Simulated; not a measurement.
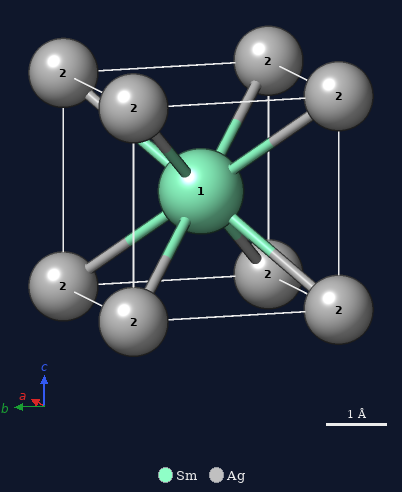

Figure 1. The structure as given in the input (ball-and-stick view of the cell of the calculation, seen at an oblique angle; atoms are numbered from 1 in the order of the input). Near neighbours in the crystal (not all of them lie inside the picture): Sm has 8 Ag at 3.18 Å; Ag has 8 Sm at 3.18 Å.

# Single-point calculation, with input and output: SmAg (part 1 of 2)

SmAg (Pm-3m, 2 atoms in the cell), computed with DFT, r2SCAN, PAW with the program's default frozen-core files, scalar-relativistic.

The structure derives from an entry of the Crystallography Open Database. The run did not end well. It belongs to a series of runs on one base structure; here: functional r2scan, PAW files. Figures and captions count atoms from 1; the log counts them from 0 in places.

Log:
```
Warning: where an SCF of this run starts from atoms to list the orders of its open shells, Sm (site 0, from 0) starts with 5.22 μB on its 4f shell, in the place of the 5.00 μB that the deck gives it: an open f shell starts with all that it can hold by Hund's first rule. To start from spheres of the given moment, type scf.initial_density.shell_occupations: []
band count auto-derived: 25 (N_el = 35.0; filled up to band 18; 24 by the electrons, moments and atoms)
Ag, Sm: output.efg is read without spin–orbit coupling, which moves field gradients at and beside such atoms by some per cent and up to a factor of two; PAW files take it under magnetization.noncollinear and magnetization.spin_orbit
Engine: dft, aarch64-unknown-linux-gnu
Pseudopotentials: kind: paw
Pseudopotential: Sm, paw, valence charge 16, recommended cutoff 500 eV (meta_gga), Sm.paw
Pseudopotential: Ag, paw, valence charge 19, recommended cutoff 500 eV (meta_gga), Ag.paw
Functional definition: r2SCAN
  parameter k0 = 0.174
  parameter k1 = 0.065
  parameter a1 = 4.9479
  exchange = r2scan_x(k0 = k0, k1 = k1, a1 = a1)
  correlation = r2scan_c
Crystal: 2 atoms, lattice volume = 49.552 Å³
Basis set: ecut = 500 eV, 1237 PW (Γ), exchange–correlation on 108×108×108 points (64 copies of the dense FFT grid, shifted against one another)
Bands: 25, of which v1, the nominal top of the filled ones, is band 18 counted from 1 (17 counted from 0)
Symmetry: 48 space group operations
Space group: Pm-3m (ITA 221), of the structure as read, at distance tolerance 3.7e-5 Å
Magnetic group: BNS 221.92 (UNI 1594), of the structure as read, at distance tolerance 3.7e-5 Å
k-points: 35 of 729
Non-local potential: Sm, projectors of the file, l = 0: 3, l = 1: 2, l = 2: 2, l = 3: 3
Non-local potential: Ag, projectors of the file, l = 0: 3, l = 1: 2, l = 2: 2, l = 3: 1
PAW form: soft (Blöchl's): semilocal exchange-correlation on the pseudo side does not see the compensation charge
PAW frozen core: Sm, regenerated for the run's functional (the file was generated under x = pbe(κ = 0.804, μ = 0.2195149727645171), c = pbe(β = 0.06672455060314922))
PAW frozen core: Ag, regenerated for the run's functional (the file was generated under x = pbe(κ = 0.804, μ = 0.2195149727645171), c = pbe(β = 0.06672455060314922))
PAW one-centre angular grid: Sm, 2702 points (default); XC on 160 Gauss nodes
PAW one-centre angular grid: Ag, 590 points (default); XC on 160 Gauss nodes
Initial density: superposition of atomic densities (chi_scale 0.1, normalization cell, long waves kept (reshape's long-wave potential 0.00 eV rms))
Starting moments: Σ|m| = 5 μB on 1 of 2 sites
Initial wavefunctions: pseudopotential atomic-orbital guess
Functional: x = r2scan, c = r2scan; τ floored in thin density (d = 2e-4 eV/Å³)
```

Cost: the run behind this (2 atoms in its input) was stopped at its time limit after 10 min of wall time on one thread of Arm Neoverse V1, with a peak memory of 1.2 GiB. Command: `dft run input.yaml --threads 1 --pin off --max-ram 3072MiB --backend cpu --events-out ev --progress --plain --runs-dir out`. The host was shared, and the program was a development build.
